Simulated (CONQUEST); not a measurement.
Run report: SnO, single-point calculation

SnO (P1, 4 atoms in the cell), computed with Kohn-Sham DFT of a periodic cell, PBEsol, PseudoDojo NC PBEsol, no spin polarisation (CONQUEST 1.3).

The structure derives from a Materials Project entry. It belongs to a series of runs on one base structure; here: atoms moved at random by about 0.05 A.

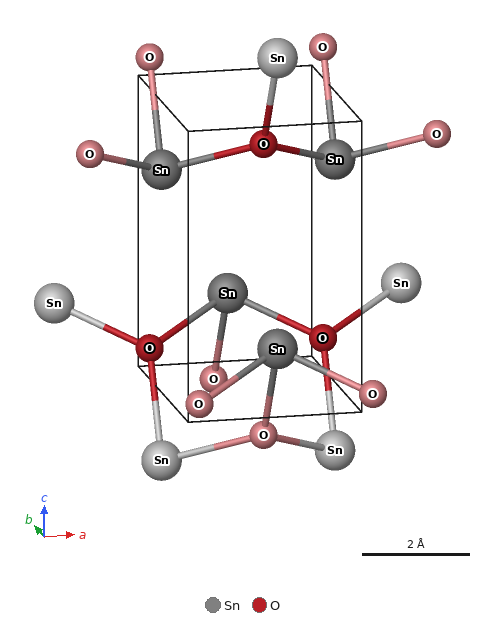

**Figure 1.** The structure (ball-and-stick view of the cell of the calculation, seen slightly off an axis; neighbours outside the cell are drawn fainter). Near neighbours in the crystal (not all of them lie inside the picture): Sn has 3 O at 2.05 to 2.20 Å; O has 3 Sn at 2.05 to 2.20 Å.

Summary:

- outcome: converged
- space group (tolerance 0.01 Å): P1 (1)
- electrons treated: 40
- free energy: −5175.4073 eV
- Fermi energy: −4.541 eV
- gap on the k-point mesh: 1.40 eV
- pressure: 1.04 GPa
- largest force (length of the vector): 1.143 eV/Å
- hardware: 1 thread of Intel Xeon @ 2.50GHz (Skylake/Cascade Lake), 32 GiB of memory available, shared host
- wall time: 99 s
- peak memory: 0.65 GiB

Input file:
```
IO.Title SnO
IO.Coordinates coords.dat
IO.FractionalAtomicCoords T
IO.Iprint 2
IO.Iprint_init 1
General.NumberOfSpecies 2
General.PseudopotentialType hamann
AtomMove.TypeOfRun static
AtomMove.FullStress T
Grid.GridCutoff 150
DM.SolutionMethod diagon
Diag.MPMesh T
Diag.GammaCentred T
Diag.MPMeshX 8
Diag.MPMeshY 6
Diag.MPMeshZ 5
Diag.kT 0.00183747
minE.SCTolerance 1e-6
SC.MaxIters 100
IO.AtomChargeOutput T
%block ChemicalSpeciesLabel
1 118.710 Sn
2 16.000 O
%endblock
```

Command:
```bash
OMP_NUM_THREADS=1 Conquest
```

The program's output:
```
Simulation cell dimensions:     6.3400 a0 x     7.9784 a0 x    10.7225 a0

      Atomic coordinates (a0)
         Atom         X         Y         Z  Species
            1    3.2713    0.0345    2.4989        1
            2    6.3077    4.1277    8.2487        1
            3    3.2042    1.9826    9.5552        2
            4    6.2859    5.9408    1.1973        2

         Monkhorst-Pack mesh:   8 x   6 x   5 gamma-centred
        This calculation includes non-local pseudopotentials,
         with a maximum core radius of      7.49378415

    Job title: SnO
    Job to be run: static calculation

    Ground state search:
      Support functions represented with PAO basis
      1:1 PAO to SF mapping
      Non-spin-polarised electrons
      Solving for the K matrix using diagonalisation
      Using Fermi-Dirac smearing

    Integration grid size:     36 x   48 x   60

    Integration grid spacing:  0.176 a0 x 0.166 a0 x 0.179 a0

    Number of species:  2
    --------------------------------------------------------
    |   #  mass (au)  Charge (e)  SF Rad (a0)  NSF  Label  |
    --------------------------------------------------------
    |   1    118.710      14.000        7.684   18  Sn     |
    |   2     16.000       6.000        5.183   13  O      |
    --------------------------------------------------------
          SCF tolerance:                 0.00000100
          SCF iterations:               100

    LibXC version:  6. 2. 2
    Using the GGA functional Perdew, Burke & Ernzerhof SOL
    Using the GGA functional Perdew, Burke & Ernzerhof SOL

           radial cut-off to be used is taken to be max PAO cut-off radius for this species:    7.493784

           greatest ang. mom. for making density from PAOs:  2

           radial cut-off to be used is taken to be max PAO cut-off radius for this species:    4.856058

           greatest ang. mom. for making density from PAOs:  2
    Minimum blocs/proc is     1620. Maximum blocs/proc is     1620
    set_atom_dens: In set_atomic_density, electrons :      40.000000000000
 matrix_size & matrix_size_padH =           62          62

    Screened ion int: energy:    -144.590867649456 Ha

    new_SC_potl: Starting.  Tolerance:  0.10000E-05

    PulayMixSC: Starting Pulay mixing, A_up =  0.500 A_dn =  0.500
    PulayMixSC: Spin non-polarised calculation.
          Harris-Foulkes Energy            :      -190.309766549553586 Ha
          (TS=0 as O(N) or entropic contribution is negligible)
          DFT Total Energy                 :      -189.945678732338848 Ha
          Total number of electrons        :        40.000000000000504
    PulayMixSC: Pulay iteration     1 residual:              0.66970E-02
          Harris-Foulkes Energy            :      -190.268158712391937 Ha
          GroundState Energy (E-(1/2)TS)   :      -190.268158887220068 Ha
          Free Energy (E-TS)               :      -190.268159062048170 Ha
          DFT Total Energy                 :      -189.934460532166554 Ha
          Total number of electrons        :        40.000015186647516
    PulayMixSC: Pulay iteration     2 residual:              0.70739E-02
          Harris-Foulkes Energy            :      -190.194595654239919 Ha
          GroundState Energy (E-(1/2)TS)   :      -190.194595672564617 Ha
          Free Energy (E-TS)               :      -190.194595690889315 Ha
          DFT Total Energy                 :      -190.191101373560230 Ha
          Total number of electrons        :        40.000021049239876
    PulayMixSC: Pulay iteration     3 residual:              0.89983E-03
          Harris-Foulkes Energy            :      -190.194779924290202 Ha
          (TS=0 as O(N) or entropic contribution is negligible)
          DFT Total Energy                 :      -190.186065587188352 Ha
          Total number of electrons        :        40.000031097572119
    PulayMixSC: Pulay iteration     4 residual:              0.11091E-02
          Harris-Foulkes Energy            :      -190.192975109808430 Ha
          (TS=0 as O(N) or entropic contribution is negligible)
          DFT Total Energy                 :      -190.191840275112810 Ha
          Total number of electrons        :        40.000033103706038
    PulayMixSC: Pulay iteration     5 residual:              0.37267E-03
          Harris-Foulkes Energy            :      -190.192713530315842 Ha
          (TS=0 as O(N) or entropic contribution is negligible)
          DFT Total Energy                 :      -190.192704407394217 Ha
          Total number of electrons        :        40.000033045941088
    PulayMixSC: Pulay iteration     6 residual:              0.34501E-04
          Harris-Foulkes Energy            :      -190.192709560274409 Ha
          (TS=0 as O(N) or entropic contribution is negligible)
          DFT Total Energy                 :      -190.192709210988482 Ha
          Total number of electrons        :        40.000032777554281
    PulayMixSC: Pulay iteration     7 residual:              0.96688E-05
          Harris-Foulkes Energy            :      -190.192709422605162 Ha
          (TS=0 as O(N) or entropic contribution is negligible)
          DFT Total Energy                 :      -190.192709330546847 Ha
          Total number of electrons        :        40.000032718362391
    PulayMixSC: Pulay iteration     8 residual:              0.36669E-05
          Harris-Foulkes Energy            :      -190.192709398680165 Ha
          (TS=0 as O(N) or entropic contribution is negligible)
          DFT Total Energy                 :      -190.192709393695765 Ha
          Total number of electrons        :        40.000032691307858
    PulayMixSC: Pulay iteration     9 residual:              0.89893E-06
    PulayMixSC: Reached SCF tolerance of  0.89893E-06 after      9 iterations
      | Number of electrons      =        40.000033
      |* band energy as 2Tr[K.H] =       -27.950962763961329 Ha
      |  screened ion-ion energy =      -144.590867649455959 Ha
      |  Ha correction           =        -0.121293108764902 Ha
      |  XC correction           =       -17.529571229833927 Ha
      |* Harris-Foulkes energy   =      -190.192709398680165 Ha
      |* DFT total energy        =      -190.192709393695765 Ha
      |  estimated accuracy      =        -0.000000004984400 Ha

    force: Forces on atoms (Ha/a0)
    force:  Atom   X              Y              Z
    force:     1  -0.0141161979   0.0157489201   0.0068571523
    force:     2   0.0049613187   0.0039675778  -0.0048232255
    force:     3  -0.0051685586  -0.0079756948   0.0065846069
    force:     4   0.0143143100  -0.0118353915  -0.0090472071

    force: Maximum force :        0.01574892(Ha/a0) on atom         1 in y direction
    force: Force Residual:        0.01672159 Ha/a0
    force: Total stress:         -2.55818500     0.85917763     1.16425547 GPa
                             0.85917763    -0.42707182    -1.23654719
                             1.16425547    -1.23654719    -0.13787500
    force: Average pressure:      1.04104394 GPa

    force: Finished force
    get_E_and_F: Change in energy during last step of electronic optimisation:  0.23925E-07

    BIBLIOGRAPHY: Please consider citing the following references in the conquest.bib file

    CONQUEST:         Bowler2002pt, Miyazaki2004, Nakata2020
    Basis:            Bowler2019
    DM:               Bowler:2006xr
    Pseudopotentials: Hamann2013, Bowler2019
    XC references from LibXC:
```

File coords.dat:
```
    6.3400405968     0.0000000000     0.0000000000
    0.0000000000     7.9783670064     0.0000000000
    0.0000000000     0.0000000000    10.7225025626
4
  0.5159740000   0.0043230000   0.2330540000 1 T T T
  0.9948930000   0.5173610000   0.7692880000 1 T T T
  0.5053840000   0.2484950000   0.8911390000 2 T T T
  0.9914630000   0.7446170000   0.1116600000 2 T T T
```

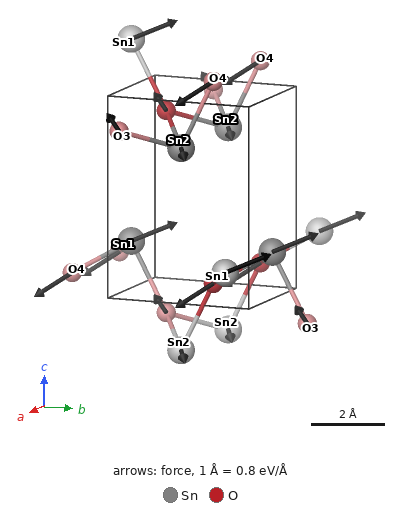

**Figure 2.** Forces on the atoms as black arrows (ball-and-stick view of the cell of the calculation, seen slightly off an axis; neighbours outside the cell are drawn fainter; atoms are numbered from 1 in the order of the input). The largest act on Sn1 (1.14 eV/Å); O4 (1.06 eV/Å); O3 (0.59 eV/Å); Sn2 (0.41 eV/Å). The geometry is not a stationary point of this energy.

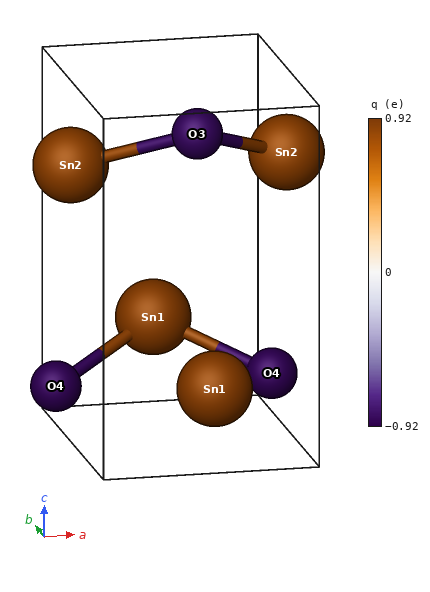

**Figure 3.** Mulliken charges, as the colour of each atom (ball-and-stick view of the cell of the calculation, seen slightly off an axis; atoms are numbered from 1 in the order of the input). By element: Sn +0.86 to +0.87 and O −0.88 to −0.85 e.
